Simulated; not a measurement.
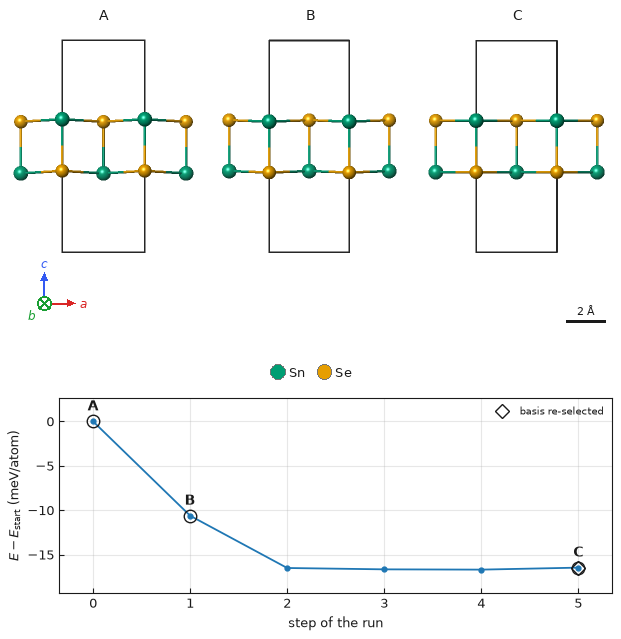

Frames of a relaxation of crystalline SnSe (set up in P4/nmm), marked on the history of the run. A ball-and-stick model of the cell of the calculation, seen along the b axis.

All numbers below come from DFT LDA, scalar-relativistic, plane waves, PAW.

The input:
```yaml
crystal:
  lattice:
    - [4.2853274191, 0.0, 0.0]
    - [0.0, 4.2853274191, 0.0]
    - [0.0, 0.0, 10.99069213]
  atoms:
    - { symbol: Sn, position: [0.5, 0.0, 0.37222911] }
    - { symbol: Sn, position: [0.0, 0.5, 0.62777089] }
    - { symbol: Se, position: [0.5, 0.0, 0.61603949] }
    - { symbol: Se, position: [0.0, 0.5, 0.38396051] }
basis:
  ecutwfc: 420
kpoints:
  mp_grid: { grid: [6, 6, 4] }
hamiltonian:
  xc: lda
scf:
  occupations: { method: gaussian, width: 0.02 }
output:
  forces: true
  stress: true
  eigenvalues: true
  write_density: true
  write_potential: true
  elf: true
  volumetric_format: npy
relax:
  adjacent_minimum: "off"
  f_tol: 0.005
  max_steps: 80
  cell: { stress_tol: 0.05 }
```

Command:
```bash
dft run input.yaml --threads 2 --pin off --max-ram 5120MiB --backend cpu --events-out ev --progress --plain --runs-dir out
```

### What happens along the run?

The largest moves relative to the cell, 0.065 Å, are those of Sn1 and Sn2. Sn2 goes along −c. Largest moves by element: Sn 0.065 Å, Se 0.063 Å. Cell: a = b 4.285 → 4.190 Å (−2.2 %), c 10.991 → 10.980 Å (−0.1 %). Volume −4.5 %. Among the contacts that change: Sn1–Se4 3.033 → 2.963 Å, Sn1–Se3 2.680 → 2.675 Å. Among the angles between lasting bonds that change: Sn2–Se3–Sn2 175.1° → 180.0°, Se4–Sn1–Se4 175.1° → 180.0°, Sn1–Se3–Sn2 92.4° → 90.0°. The space group stays P4/nmm (No. 129). Over 4 accepted moves (5 points after the start) the energy falls by 16.5 meV per atom. The largest force component goes from 0.24 to 0.0015 eV/Å. Pressure: −1.41 GPa at the start and 0.00 GPa at the end. The SCF was repeated once at an unchanged geometry on a basis and grid sized afresh for the cell, which shifted the energy by 0.2 meV per atom at most. Energy changes below include the shifts from bases selected anew. From step 0 to 1: Sn atoms move most (0.12 Å), volume −6.2 %, energy −10.6 meV per atom. From step 1 to 5: Sn atoms move most (0.06 Å), volume +1.8 %, energy −5.8 meV per atom.

Limits of the set-up: without a dispersion correction the spacing of layers or molecules that only dispersion holds together is unreliable.
